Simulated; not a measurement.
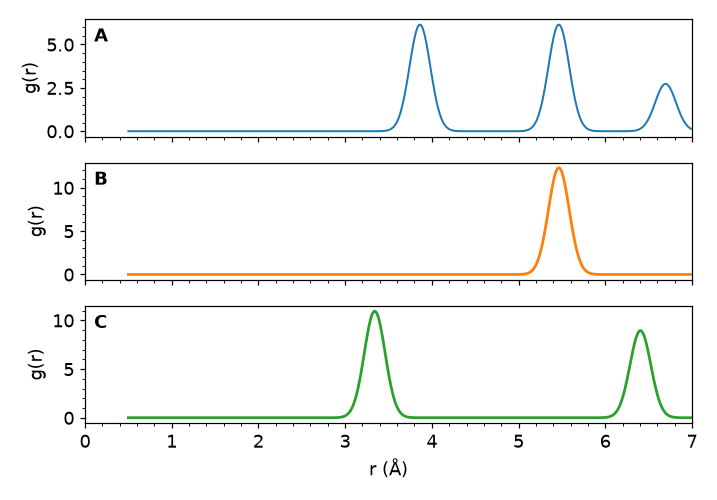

Element-resolved g(r), computed from the atomic positions of K2Se, each distance broadened by a Gaussian of σ = 0.12 Å. It is based on coordinates from a relaxation with DFT PBE, scalar-relativistic, plane waves, PAW.

```cif
data_structure
_symmetry_space_group_name_H-M 'Fm-3m'
_symmetry_Int_Tables_number 225
_cell_length_a 7.7366
_cell_length_b 7.7366
_cell_length_c 7.7366
_cell_angle_alpha 90.000
_cell_angle_beta 90.000
_cell_angle_gamma 90.000
_cell_volume 463.07
loop_
_atom_site_label
_atom_site_type_symbol
_atom_site_symmetry_multiplicity
_atom_site_Wyckoff_symbol
_atom_site_fract_x
_atom_site_fract_y
_atom_site_fract_z
_atom_site_occupancy
K1 K 8 c 0.25000 0.25000 0.75000 1
Se1 Se 4 a 0.00000 0.00000 0.00000 1
```

Assign each lettered curve to its atom pair.

Answer. panel A is K–K (first distance 3.87 Å); panel B is Se–Se (first distance 5.47 Å); panel C is K–Se (first distance 3.35 Å).

Give the first two coordination shells of each pair (distances closer than 0.12 Å counted as one shell; neighbours averaged over all atoms of the first element).

Answer.
```json
{"pair": "K–K", "first shell (Å)": "3.87", "neighbours in it": "6 K per K", "second shell (Å)": "5.47", "neighbours in the second": "12"}
{"pair": "Se–Se", "first shell (Å)": "5.47", "neighbours in it": "12 Se per Se", "second shell (Å)": "beyond the range", "neighbours in the second": "–"}
{"pair": "K–Se", "first shell (Å)": "3.35", "neighbours in it": "4 Se per K", "second shell (Å)": "6.41", "neighbours in the second": "12"}
```

Run time: the PBE cell relaxation behind this (6 atoms in its input) took 18 s of wall time on one thread of Intel Xeon 6975P-C (Granite Rapids), with a peak memory of 0.59 GiB. Command: `dft run input.yaml --threads 1 --pin off --max-ram 2560MiB --backend cpu --events-out ev --progress --plain --runs-dir out`. The host was shared, so the time is rough. The program was a development build.
